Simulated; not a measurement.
RuSi₁₁O₂₄: geometry relaxation (part 3 of 3)

Continued. System: RuSi₁₁O₂₄ (defect cell, 36 atoms in the cell). Method: DFT PBE, scalar-relativistic, plane waves, PAW, spin-polarised; cutoff 420 eV, 2×2×2 k-mesh, Gaussian smearing of 0.01 eV, collinear spins. The structure derives from a Materials Project entry. It belongs to a series of runs on one base structure; here: Ru on a Si site (c), charge +0, atoms relaxed at the host's cell, started again with a moment of 2 μB.

### Output, continued
```
--- Relaxed structure (2 steps of the walk, 2 accepted, 0 SCFs on fresh bases) ---
  F+E_penalty+E_count = -26522.83176227 eV   max|allowed force component| = 4.833e-3 eV/Å
  atoms:
    - { symbol: Ru, position: [0.8333333333333333, 0.16666666666666669, 0.5] }
    - { symbol: Si, position: [0.33333333333333326, 0.6666666666666667, 0.5] }
    - { symbol: Si, position: [0.0708519462333333, 0.40418527956666667, 0.0] }
    - { symbol: Si, position: [0.5958147204333334, 0.9291480537666666, 5.551115123125783e-17] }
    - { symbol: Si, position: [0.5423526259333333, 0.2163241325166667, 0.24049836850000003] }
    - { symbol: Si, position: [0.039278789133333325, 0.7016801713166667, 0.24977877910000004] }
    - { symbol: Si, position: [0.7836758674833333, 0.45764737406666667, 0.7595016315] }
    - { symbol: Si, position: [0.29831982868333323, 0.9607212108666665, 0.7502212209] }
    - { symbol: Si, position: [0.6273878775333332, 0.6316531620166668, 0.24977877910000001] }
    - { symbol: Si, position: [0.12431404073333323, 0.11700920081666667, 0.2404983685] }
    - { symbol: Si, position: [0.8829907991833332, 0.8756859592666668, 0.7595016315000003] }
    - { symbol: Si, position: [0.3683468379833333, 0.3726121224666667, 0.7502212209000001] }
    - { symbol: O, position: [0.6132582691333333, 0.1506447571666667, 0.40367596420000007] }
    - { symbol: O, position: [0.15804748338333324, 0.6546517450166667, 0.39397958030000013] }
    - { symbol: O, position: [0.8944079138833332, 0.3808355303166668, 0.8965101598] }
    - { symbol: O, position: [0.41712569098333313, 0.9180803920166665, 0.8968472378] }
    - { symbol: O, position: [0.5847470586833331, 0.7504590243166666, 0.10315276220000008] }
    - { symbol: O, position: [0.0475021969833333, 0.22774124721666666, 0.10348984020000002] }
    - { symbol: O, position: [0.8173114238333332, 0.9465916024666667, 0.5963240358000002] }
    - { symbol: O, position: [0.3213184116833333, 0.49138081671666667, 0.6060204197] }
    - { symbol: O, position: [0.33333333333333326, 0.16666666666666669, 0.25128938310000004] }
    - { symbol: O, position: [0.8333333333333333, 0.6666666666666667, 0.29931618480000005] }
    - { symbol: O, position: [0.5754787112833333, 0.41143362871666667, 0.7966552613000001] }
    - { symbol: O, position: [0.0911879553833333, 0.9218997046166668, 0.7966552613000001] }
    - { symbol: O, position: [0.6191644696833332, 0.10559208611666676, 0.10348984020000004] }
    - { symbol: O, position: [0.08191960798333331, 0.5828743090166666, 0.10315276220000003] }
    - { symbol: O, position: [0.8493552428333333, 0.3867417308666667, 0.5963240358] }
    - { symbol: O, position: [0.3453482549833332, 0.8419525166166667, 0.6060204197] }
    - { symbol: O, position: [0.05340839753333328, 0.18268857616666662, 0.40367596420000007] }
    - { symbol: O, position: [0.5086191832833333, 0.6786815883166666, 0.3939795802999999] }
    - { symbol: O, position: [0.24954097568333317, 0.4152529413166665, 0.8968472378000001] }
    - { symbol: O, position: [0.7722587527833333, 0.9524978030166666, 0.8965101598] }
    - { symbol: O, position: [0.5885663712833333, 0.4245212887166667, 0.20334473870000006] }
    - { symbol: O, position: [0.0781002953833333, 0.9088120446166666, 0.2033447387] }
    - { symbol: O, position: [0.8333333333333333, 0.6666666666666667, 0.7487106169] }
    - { symbol: O, position: [0.3333333333333332, 0.16666666666666669, 0.7006838152] }
--- Löwdin populations: 36 sites ---
  site symbol       q [e]    m [muB]
     0     Ru     14.6490    -0.0000
     1     Si      2.1993    -0.0000
     2     Si      2.2052    -0.0000
     3     Si      2.2052    -0.0000
     4     Si      2.2306     0.0000
     5     Si      2.2044    -0.0000
     6     Si      2.2306     0.0000
     7     Si      2.2044    -0.0000
     8     Si      2.2044    -0.0000
     9     Si      2.2306     0.0000
    10     Si      2.2306     0.0000
    11     Si      2.2044    -0.0000
    12      O      6.6703     0.0000
    13      O      6.7893     0.0000
    14      O      6.7879     0.0000
    15      O      6.7905     0.0000
    16      O      6.7905     0.0000
    17      O      6.7879     0.0000
    18      O      6.6703     0.0000
    19      O      6.7893     0.0000
    20      O      6.7963     0.0000
    21      O      6.7897     0.0000
    22      O      6.7904     0.0000
    23      O      6.7904     0.0000
    24      O      6.7879     0.0000
    25      O      6.7905     0.0000
    26      O      6.6703     0.0000
    27      O      6.7893     0.0000
    28      O      6.6703     0.0000
    29      O      6.7893     0.0000
    30      O      6.7905     0.0000
    31      O      6.7879     0.0000
    32      O      6.7904     0.0000
    33      O      6.7904     0.0000
    34      O      6.7963     0.0000
    35      O      6.7897     0.0000
  spilling = 0.012331 (of n_electrons = 204.000000)
```

### File populations.tsv
```
# site	symbol	l	j	q_up	q_dn
# orbitals = lowdin
# n_electrons = 204.000000
# spilling = 0.012331
0	Ru	0_4S	-	0.987952	0.987952
0	Ru	0_5S	-	0.203028	0.203028
0	Ru	1_4P	-	2.990327	2.990327
0	Ru	2_4D	-	3.143190	3.143191
1	Si	0_3S	-	0.342619	0.342619
1	Si	1_3P	-	0.757008	0.757008
2	Si	0_3S	-	0.344139	0.344139
2	Si	1_3P	-	0.758482	0.758482
3	Si	0_3S	-	0.344139	0.344139
3	Si	1_3P	-	0.758482	0.758482
4	Si	0_3S	-	0.345021	0.345021
4	Si	1_3P	-	0.770295	0.770295
5	Si	0_3S	-	0.343586	0.343586
5	Si	1_3P	-	0.758599	0.758599
6	Si	0_3S	-	0.345021	0.345021
6	Si	1_3P	-	0.770295	0.770295
7	Si	0_3S	-	0.343586	0.343586
7	Si	1_3P	-	0.758599	0.758599
8	Si	0_3S	-	0.343586	0.343586
8	Si	1_3P	-	0.758599	0.758599
9	Si	0_3S	-	0.345021	0.345021
9	Si	1_3P	-	0.770295	0.770295
10	Si	0_3S	-	0.345021	0.345021
10	Si	1_3P	-	0.770295	0.770295
11	Si	0_3S	-	0.343586	0.343586
11	Si	1_3P	-	0.758599	0.758599
12	O	0_2S	-	0.849005	0.849005
12	O	1_2P	-	2.486149	2.486149
13	O	0_2S	-	0.796378	0.796378
13	O	1_2P	-	2.598266	2.598266
14	O	0_2S	-	0.799863	0.799863
14	O	1_2P	-	2.594088	2.594088
15	O	0_2S	-	0.798146	0.798146
15	O	1_2P	-	2.597103	2.597103
16	O	0_2S	-	0.798146	0.798146
16	O	1_2P	-	2.597103	2.597103
17	O	0_2S	-	0.799863	0.799863
17	O	1_2P	-	2.594088	2.594088
18	O	0_2S	-	0.849005	0.849005
18	O	1_2P	-	2.486149	2.486149
19	O	0_2S	-	0.796378	0.796378
19	O	1_2P	-	2.598266	2.598266
20	O	0_2S	-	0.789214	0.789214
20	O	1_2P	-	2.608947	2.608947
21	O	0_2S	-	0.799761	0.799761
21	O	1_2P	-	2.595083	2.595083
22	O	0_2S	-	0.798233	0.798233
22	O	1_2P	-	2.596978	2.596978
23	O	0_2S	-	0.798233	0.798233
23	O	1_2P	-	2.596978	2.596978
24	O	0_2S	-	0.799863	0.799863
24	O	1_2P	-	2.594088	2.594088
25	O	0_2S	-	0.798146	0.798146
25	O	1_2P	-	2.597103	2.597103
26	O	0_2S	-	0.849005	0.849005
26	O	1_2P	-	2.486149	2.486149
27	O	0_2S	-	0.796378	0.796378
27	O	1_2P	-	2.598266	2.598266
28	O	0_2S	-	0.849005	0.849005
28	O	1_2P	-	2.486149	2.486149
29	O	0_2S	-	0.796378	0.796378
29	O	1_2P	-	2.598266	2.598266
30	O	0_2S	-	0.798146	0.798146
30	O	1_2P	-	2.597103	2.597103
31	O	0_2S	-	0.799863	0.799863
31	O	1_2P	-	2.594088	2.594088
32	O	0_2S	-	0.798233	0.798233
32	O	1_2P	-	2.596978	2.596978
33	O	0_2S	-	0.798233	0.798233
33	O	1_2P	-	2.596978	2.596978
34	O	0_2S	-	0.789214	0.789214
34	O	1_2P	-	2.608947	2.608947
35	O	0_2S	-	0.799761	0.799761
35	O	1_2P	-	2.595083	2.595083
```

### Trajectory as extended XYZ (Å, eV, eV/Å), 2 frames, from step=1 to step=2
```
36
Lattice="2.5527 -4.4214 5.5851 2.5527 -4.4214 -5.5851 7.6581 4.4214 0.0000" Properties=species:S:1:pos:R:3:forces:R:3 step=1 energy=-26522.83176
Ru    6.3817   -2.2107    3.7234    0.0000   0.0000   0.0000
Si    6.3817   -2.2107   -1.8617    0.0000   0.0000   0.0000
Si    1.2126   -2.1003   -1.8617    0.0014  -0.0025   0.0000
Si    3.8928   -6.7425   -1.8617   -0.0014   0.0025   0.0000
Si    3.7784   -2.2911    1.8209   -0.0045  -0.0021   0.0026
Si    3.8043   -2.1717   -3.6995   -0.0049  -0.0011   0.0001
Si    8.9850   -2.1303    1.8209    0.0045   0.0021   0.0026
Si    8.9592   -2.2497   -3.6995    0.0049   0.0011   0.0001
Si    5.1268   -4.4623   -0.0238   -0.0034  -0.0036  -0.0001
Si    2.4578   -0.0036    0.0408   -0.0041  -0.0029  -0.0026
Si   10.3057   -4.4177    0.0408    0.0041   0.0029  -0.0026
Si    7.6367    0.0410   -0.0238    0.0034   0.0036  -0.0001
O     5.0414   -1.5927    2.5837    0.0021   0.0014   0.0005
O     5.0917   -1.8513   -2.7736    0.0016   0.0006   0.0006
O    10.1208   -1.6745    2.8683   -0.0020  -0.0004  -0.0019
O    10.2765   -1.9382   -2.7979   -0.0009  -0.0003  -0.0003
O     4.1983   -5.4474   -0.9255    0.0007   0.0007   0.0003
O     1.4951   -0.7594   -1.0066    0.0013   0.0015   0.0019
O     9.0694   -5.1623   -0.7220   -0.0022  -0.0011  -0.0005
O     6.7155   -0.9138   -0.9498   -0.0013  -0.0011  -0.0006
O     3.2007   -1.0996    0.9308    0.0002   0.0001   0.0000
O     6.1212   -5.3087    0.9308    0.0013   0.0008   0.0000
O     8.6201   -0.8412    0.9162   -0.0016   0.0000  -0.0006
O     8.6869   -0.9569   -4.6396   -0.0008  -0.0014   0.0006
O     2.6426   -2.7469    2.8683    0.0020   0.0004  -0.0019
O     2.4870   -2.4832   -2.7979    0.0009   0.0003  -0.0003
O     7.7221   -2.8287    2.5837   -0.0021  -0.0014   0.0005
O     7.6718   -2.5701   -2.7736   -0.0016  -0.0006   0.0006
O     3.6941    0.7409   -0.7220    0.0022   0.0011  -0.0005
O     6.0479   -3.5076   -0.9498    0.0013   0.0011  -0.0006
O     8.5651    1.0260   -0.9255   -0.0007  -0.0007   0.0003
O    11.2683   -3.6620   -1.0066   -0.0013  -0.0015   0.0019
O     4.1433   -3.5802    0.9162    0.0016   0.0000  -0.0006
O     4.0765   -3.4645   -4.6396    0.0008   0.0014   0.0006
O     9.5627   -3.3217    0.9308   -0.0002  -0.0001   0.0000
O     6.6422    0.8873    0.9308   -0.0013  -0.0008   0.0000
36
Lattice="2.5527 -4.4214 5.5851 2.5527 -4.4214 -5.5851 7.6581 4.4214 0.0000" Properties=species:S:1:pos:R:3:forces:R:3 step=2 energy=-26522.83176
Ru    6.3817   -2.2107    3.7234    0.0000   0.0000   0.0000
Si    6.3817   -2.2107   -1.8617    0.0000   0.0000   0.0000
Si    1.2126   -2.1003   -1.8617    0.0014  -0.0025   0.0000
Si    3.8928   -6.7425   -1.8617   -0.0014   0.0025   0.0000
Si    3.7784   -2.2911    1.8209   -0.0045  -0.0019   0.0027
Si    3.8043   -2.1717   -3.6995   -0.0048  -0.0010   0.0001
Si    8.9850   -2.1303    1.8209    0.0045   0.0019   0.0027
Si    8.9592   -2.2497   -3.6995    0.0048   0.0010   0.0001
Si    5.1268   -4.4623   -0.0238   -0.0033  -0.0037  -0.0001
Si    2.4578   -0.0036    0.0408   -0.0039  -0.0029  -0.0027
Si   10.3057   -4.4177    0.0408    0.0039   0.0029  -0.0027
Si    7.6367    0.0410   -0.0238    0.0033   0.0037  -0.0001
O     5.0414   -1.5927    2.5837    0.0021   0.0012   0.0005
O     5.0917   -1.8513   -2.7736    0.0016   0.0006   0.0006
O    10.1208   -1.6745    2.8683   -0.0020  -0.0004  -0.0019
O    10.2765   -1.9382   -2.7979   -0.0009  -0.0003  -0.0003
O     4.1983   -5.4474   -0.9255    0.0007   0.0007   0.0003
O     1.4951   -0.7594   -1.0066    0.0014   0.0015   0.0019
O     9.0694   -5.1623   -0.7220   -0.0021  -0.0012  -0.0005
O     6.7155   -0.9138   -0.9498   -0.0013  -0.0011  -0.0006
O     3.2007   -1.0996    0.9308    0.0002   0.0001   0.0000
O     6.1212   -5.3087    0.9308    0.0013   0.0007   0.0000
O     8.6201   -0.8412    0.9162   -0.0016   0.0000  -0.0006
O     8.6869   -0.9569   -4.6396   -0.0008  -0.0014   0.0006
O     2.6426   -2.7469    2.8683    0.0020   0.0004  -0.0019
O     2.4870   -2.4832   -2.7979    0.0009   0.0003  -0.0003
O     7.7221   -2.8287    2.5837   -0.0021  -0.0012   0.0005
O     7.6718   -2.5701   -2.7736   -0.0016  -0.0006   0.0006
O     3.6941    0.7409   -0.7220    0.0021   0.0012  -0.0005
O     6.0479   -3.5076   -0.9498    0.0013   0.0011  -0.0006
O     8.5651    1.0260   -0.9255   -0.0007  -0.0007   0.0003
O    11.2683   -3.6620   -1.0066   -0.0014  -0.0015   0.0019
O     4.1433   -3.5802    0.9162    0.0016   0.0000  -0.0006
O     4.0765   -3.4645   -4.6396    0.0008   0.0014   0.0006
O     9.5627   -3.3217    0.9308   -0.0002  -0.0001   0.0000
O     6.6422    0.8873    0.9308   -0.0013  -0.0007   0.0000
```

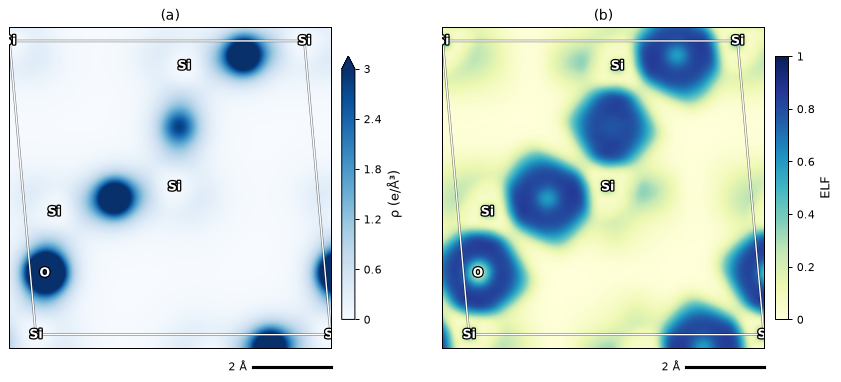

Fig. 1: (a) valence charge density (pseudo); (b) electron localisation function on the (001) plane of the calculation cell. Atoms in the plane: Si and O. Si–O (1.60 Å): ρ at the midpoint is about 1.3 e/Å³; the ELF peaks at about 0.85 between the atoms (a polar covalent bond). Away from the nuclei the density in this plane falls to 0.005 e/Å³ at its lowest. The plotted fields are those of the smooth pseudo-waves, so they aren't physical inside the PAW spheres.

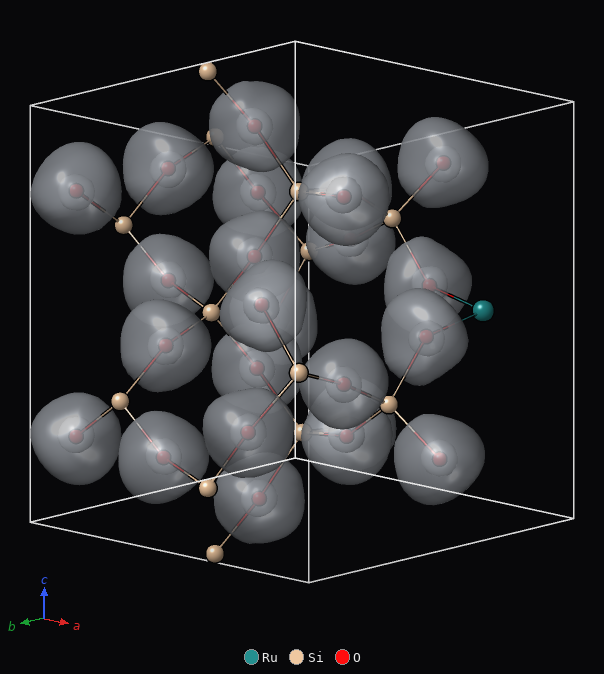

Fig. 2: Isosurface of the electron localisation function at 0.7 (grey), seen at an oblique angle. Only the valence region is drawn (cores and ρ < 0.01 e/Å³ removed). Sticks mark near contacts. The outline is the calculation cell. Profiles from the grid: Si–O (1.60 Å): the ELF peaks at about 0.85 between the atoms (a shared but strongly polarised pair). Ru–O (1.86 Å): the ELF is about 0.25 at the midpoint.

### Summary

| quantity | value |
| --- | --- |
| outcome | converged |
| electrons treated | 204 |
| free energy | −26522.8318 eV |
| Fermi energy | 4.953 eV |
| gap on the k-point mesh | 0.76 eV |
| net moment of the cell | 0.00 μB |
| integrated absolute moment | 0.00 μB |
| final volume | 504.28 Å³ |
| largest force (length of the vector) at the end | 0.006 eV/Å |
| hardware | 4 threads of Arm Neoverse V2, 24 GiB of memory available, shared host |
| wall time | 28 s (CPU time 1.8 min) |
| peak memory | 1.6 GiB |

Warnings of the run: starting moments were lost or changed.
